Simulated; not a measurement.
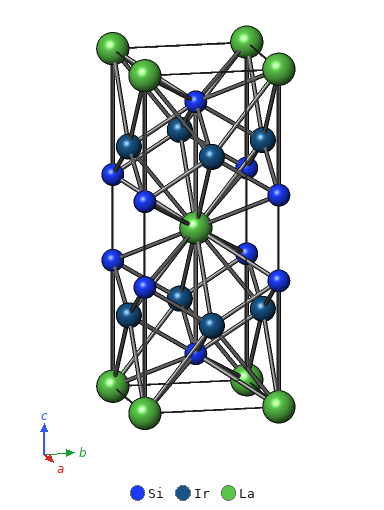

A ball-and-stick rendering, viewed slightly off an axis. The conventional unit cell is outlined; an atom on or near a face, edge or corner is repeated at each equivalent position. Cell: a = 4.07 Å, b = 4.07 Å, c = 10.19 Å, α = 90.00°, β = 90.00°, γ = 90.00°.

Note that this is a structure as deposited in the Crystallography Open Database, scaled to 98.4 % of the listed volume, and that it hasn't been relaxed. It was the input of a calculation with the program.

Question: State composition, symmetry and coordination.

Answer: Chemical formula LaSi2Ir2. Space group I4/mmm (No. 139), lattice body-centred tetragonal. Type of structure: ThCr₂Si₂ type. It has 10 atoms to the cell (2 La, 4 Si, 4 Ir). La is coordinated by ten Si and eight Ir (about 3.2 to 3.8 Å to Si, 3.3 Å to Ir). Some metal-metal contacts may not be counted. The bonds build a three-dimensional framework.

Electronic-structure method: unnamed code, DFT, PAW plane waves, PBE, spin-orbit. Parameters: wavefunction cutoff 420 eV, k-points about 0.28 Å⁻¹ apart, Fermi-Dirac smearing of 0.1 eV, no moments seeded, so the run stays non-magnetic, spinor wavefunctions.

Question: Is it conducting or gapped at this level?

Answer: No gap: in this calculation bands cross the Fermi level.

Question: State the Bader charges by element.

Answer: La +1.45 e; Si +0.70 e; Ir -1.43 e.

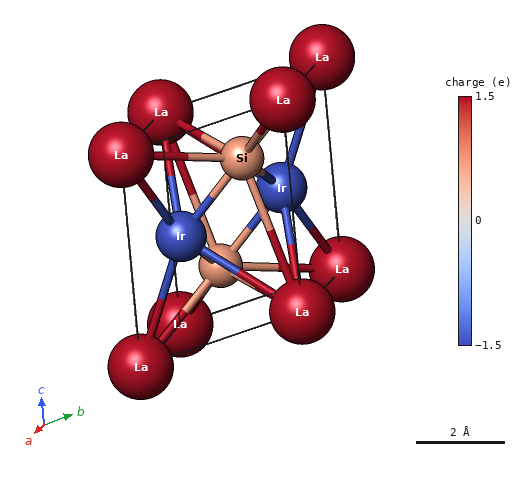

The atoms coloured by those charges. The run's cell of 5 atoms is drawn, so axes and origin can differ from the first picture.

Question: Is this an equilibrium geometry for the method given?

Answer: No. The largest force is 0.52 eV/Å, on Si. The pressure is 9.5 GPa, so the cell would expand.

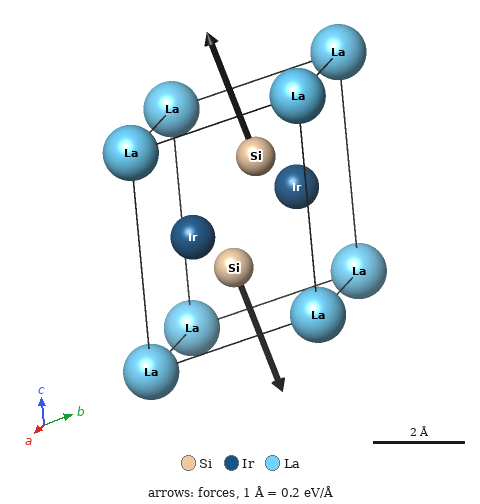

The forces as arrows. The run's cell of 5 atoms is drawn, so axes and origin can differ from the first picture.

The run behind this (5 atoms in its input) took 83 s (wall time) on 2 threads (processor not recorded). The program was a development build.
